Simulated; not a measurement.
Run report: ZnO, single-point calculation (part 2 of 2)

The same run, continued: ZnO (slab, 20 atoms in the cell); DFT PBEsol, scalar-relativistic, plane waves, PAW, no spin polarisation; cutoff 420 eV, 8×5×1 k-mesh, Gaussian smearing of 0.05 eV. The structure derives from an entry of the Crystallography Open Database.

Geometry of the input (Å; fractional positions):
```
3.2301  0.0000  0.0000
0.0000  5.2141  0.0000
0.0000  0.0000  27.1217
Zn 0.0000  0.5000  0.2765
O  0.0000  0.1210  0.2765
Zn 0.5000  1.0000  0.3109
O  0.5000  0.6210  0.3109
Zn 0.5000  0.5000  0.3797
O  0.5000  0.1210  0.3797
Zn 0.0000  1.0000  0.4141
O  0.0000  0.6210  0.4141
Zn 0.0000  0.5000  0.4828
O  0.0000  0.1210  0.4828
Zn 0.5000  1.0000  0.5172
O  0.5000  0.6210  0.5172
Zn 0.5000  0.5000  0.5859
O  0.5000  0.1210  0.5859
Zn 0.0000  1.0000  0.6203
O  0.0000  0.6210  0.6203
Zn 0.0000  0.5000  0.6891
O  0.0000  0.1210  0.6891
Zn 0.5000  1.0000  0.7235
O  0.5000  0.6210  0.7235
```

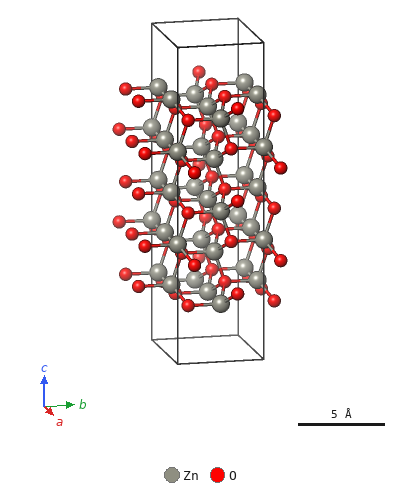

*The structure (ball-and-stick view of the 2 × 1 repeat of the cell, with the vacuum cut short, seen slightly off an axis; bonded neighbours outside the cell are drawn too).*

## Output, continued
```
  k-point 0: bands = ["-17.0282", "-16.9537", "-16.7951", "-16.5745", "-16.3714", "-16.2397", "-16.1346", "-16.0661", "-15.0226", "-15.0225", "-5.2818", "-5.2773", "-5.0422", "-5.0415", "-4.9974", "-4.8744", "-4.8224", "-4.7667", "-4.7641", "-4.7131", "-4.6692", "-4.6323", "-4.6274", "-4.5853", "-4.5597", "-4.4960", "-4.4934", "-4.4226", "-4.3581", "-4.3377", "-4.2636", "-4.2577", "-4.2258", "-4.2242", "-4.2055", "-4.1417", "-4.0729", "-4.0335", "-3.9562", "-3.9140", "-3.7303", "-3.7172", "-3.5804", "-3.5779", "-3.5295", "-3.5182", "-3.5141", "-3.4984", "-3.4887", "-3.4288", "-3.3128", "-3.2950", "-3.2847", "-3.2535", "-3.2442", "-3.1610", "-3.0892", "-3.0492", "-2.9806", "-2.9723", "-2.9250", "-2.9243", "-2.8826", "-2.7423", "-2.7144", "-2.2557", "-1.9628", "-1.8522", "-1.4500", "-1.2152", "-1.1590", "-0.8877", "-0.6278", "-0.5141", "-0.3830", "-0.1337", "-0.0447", "0.1404", "0.1570", "0.3225", "0.3246", "0.6001", "0.6279", "0.7616", "0.7790", "0.9008", "0.9902", "1.0079", "1.3400", "1.3569", "1.8087", "2.3475", "3.2801", "4.3361", "5.4169", "6.3330", "6.3557", "6.5083", "7.0942", "7.1585", "7.2583", "8.1081", "8.1748", "8.5331", "8.6336", "8.8528", "8.8949", "9.1671", "9.1856", "9.4081"]
  k-point 1: bands = ["-16.9745", "-16.9175", "-16.7630", "-16.5474", "-16.3496", "-16.3084", "-16.1852", "-16.0981", "-15.0338", "-15.0337", "-5.3155", "-5.3092", "-5.0443", "-5.0416", "-5.0411", "-4.9697", "-4.9194", "-4.8851", "-4.8476", "-4.8396", "-4.7689", "-4.6921", "-4.6568", "-4.5832", "-4.5723", "-4.5088", "-4.4666", "-4.4451", "-4.4108", "-4.3886", "-4.2951", "-4.2895", "-4.2821", "-4.2267", "-4.2137", "-4.1886", "-4.1862", "-4.0843", "-4.0434", "-4.0175", "-3.7542", "-3.7340", "-3.5835", "-3.5821", "-3.5062", "-3.5049", "-3.4991", "-3.4942", "-3.4665", "-3.4209", "-3.3482", "-3.2957", "-3.2649", "-3.2645", "-3.2500", "-3.2216", "-3.0925", "-3.0423", "-2.9311", "-2.9303", "-2.7331", "-2.5566", "-2.5398", "-2.4979", "-2.4336", "-2.2569", "-1.6805", "-1.5597", "-1.3644", "-1.1169", "-1.0079", "-0.8045", "-0.7687", "-0.4284", "-0.2907", "-0.1507", "-0.0679", "0.0344", "0.2089", "0.2090", "0.2261", "0.3150", "0.5018", "0.5481", "0.6946", "0.8174", "0.9457", "0.9899", "1.2813", "1.2978", "2.5413", "2.7919", "3.5710", "4.5031", "5.4569", "6.1478", "6.3574", "6.4852", "6.6895", "6.9996", "7.0906", "7.6636", "7.7839", "8.0590", "8.3709", "9.1371", "9.1814", "9.4908", "9.5258", "9.5671"]
  k-point 2: bands = ["-16.8696", "-16.8540", "-16.6649", "-16.4971", "-16.4490", "-16.3385", "-16.2594", "-16.1791", "-15.0522", "-15.0522", "-5.3755", "-5.3707", "-5.1298", "-5.1232", "-5.0598", "-5.0544", "-5.0405", "-5.0403", "-5.0268", "-5.0120", "-4.8482", "-4.8158", "-4.6193", "-4.5945", "-4.5713", "-4.5585", "-4.4638", "-4.4568", "-4.4523", "-4.4182", "-4.3616", "-4.3404", "-4.3139", "-4.2658", "-4.2454", "-4.2368", "-4.2190", "-4.1953", "-4.1289", "-4.1125", "-3.7609", "-3.7446", "-3.6040", "-3.6039", "-3.4818", "-3.4798", "-3.4465", "-3.4362", "-3.3933", "-3.3885", "-3.3353", "-3.3087", "-3.2902", "-3.2869", "-3.2749", "-3.2224", "-3.1437", "-3.1005", "-2.9384", "-2.9380", "-2.6218", "-2.4597", "-2.2105", "-2.0001", "-1.7040", "-1.6985", "-1.6540", "-1.1986", "-0.8064", "-0.7092", "-0.7017", "-0.6801", "-0.6666", "-0.5398", "-0.5314", "-0.2669", "-0.0901", "-0.0868", "0.0003", "0.0401", "0.0900", "0.2041", "0.2671", "0.4041", "0.4289", "0.6153", "0.9834", "0.9889", "1.1754", "1.1842", "3.4404", "3.4936", "4.3306", "5.0326", "5.3375", "5.6568", "5.9861", "6.2058", "6.5386", "6.5771", "6.8666", "7.0398", "7.4442", "7.8603", "8.3944", "8.5908", "8.8272", "9.4533", "9.5983", "9.6921"]
  k-point 14: bands = ["-16.5651", "-16.5651", "-16.2726", "-16.2726", "-16.1743", "-16.1743", "-16.0650", "-16.0650", "-14.8204", "-14.8204", "-5.1825", "-5.1825", "-5.1337", "-5.1337", "-5.0163", "-5.0163", "-4.9767", "-4.9767", "-4.8460", "-4.8460", "-4.5684", "-4.5684", "-4.5058", "-4.5058", "-4.4046", "-4.4046", "-4.3348", "-4.3348", "-4.2773", "-4.2773", "-4.1878", "-4.1878", "-4.1396", "-4.1396", "-4.1145", "-4.1145", "-4.0295", "-4.0295", "-3.9439", "-3.9439", "-3.9052", "-3.9052", "-3.6391", "-3.6391", "-3.3621", "-3.3621", "-3.3301", "-3.3301", "-3.2653", "-3.2653", "-3.2351", "-3.2351", "-3.1826", "-3.1826", "-3.1320", "-3.1320", "-2.9907", "-2.9907", "-2.8941", "-2.8941", "-2.6973", "-2.6973", "-2.6453", "-2.6453", "-2.5054", "-2.5054", "-2.4496", "-2.4496", "-2.2862", "-2.2862", "-1.3263", "-1.3263", "-1.0087", "-1.0087", "-0.7405", "-0.7405", "-0.6258", "-0.6258", "-0.5050", "-0.5050", "-0.2916", "-0.2916", "-0.1421", "-0.1421", "-0.0971", "-0.0971", "-0.0482", "-0.0482", "0.6527", "0.6527", "5.1727", "5.1727", "6.6038", "6.6038", "6.9558", "6.9558", "7.1277", "7.1277", "7.4601", "7.4601", "7.8472", "7.8472", "9.2493", "9.2493", "9.4594", "9.4594", "9.7027", "9.7027", "10.0019", "10.0019"]
```

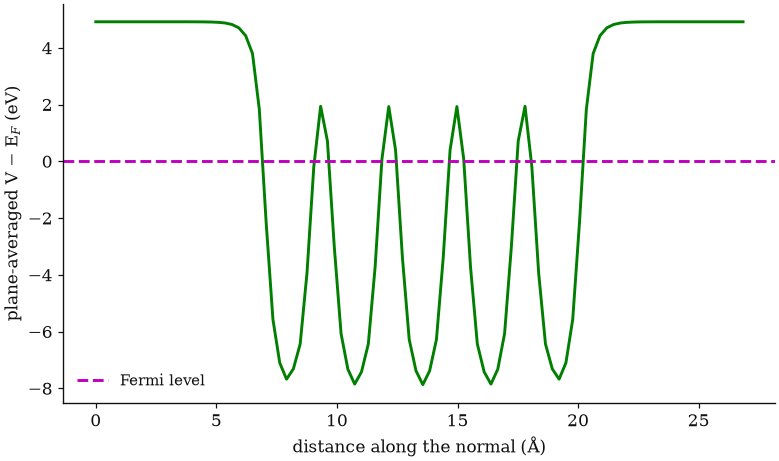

*Plane average of the electrostatic potential energy of an electron across the cell, from the Fermi level.*

The vacuum level lies 4.91 eV above the Fermi level.

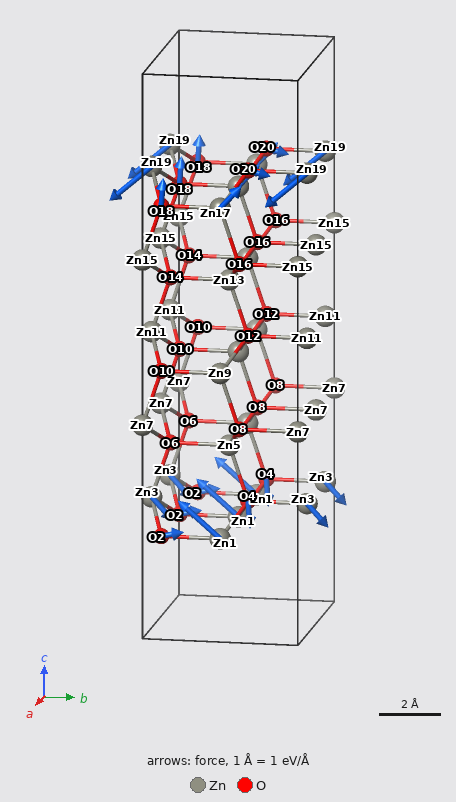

*Forces on the atoms as blue arrows (ball-and-stick view of the 2 × 1 repeat of the cell, with the vacuum cut short, seen slightly off an axis; atoms are numbered from 1 in the order of the input); the smallest are left out.*

The largest act on Zn1, Zn19 (1.88 eV/Å); Zn3, Zn17 (1.06 eV/Å); O4, O18 (0.94 eV/Å); O2, O20 (0.78 eV/Å). The geometry is not a stationary point of this energy.

## Results in brief

```tsv
quantity	value
outcome	converged
electrons treated	180
free energy	−38418.4298 eV
vacuum level above the Fermi level, top face	4.91 eV
vacuum level above the Fermi level, bottom face	4.91 eV
Fermi energy	1.583 eV
gap on the k-point mesh	0.45 eV
vacuum level above the Fermi level (upper face)	4.91 eV
largest force (length of the vector)	1.878 eV/Å
hardware	2 threads of AMD EPYC (Zen 3), 192 GiB of memory available, shared host
wall time	60 s (CPU time 2 min)
peak memory	1.2 GiB
```
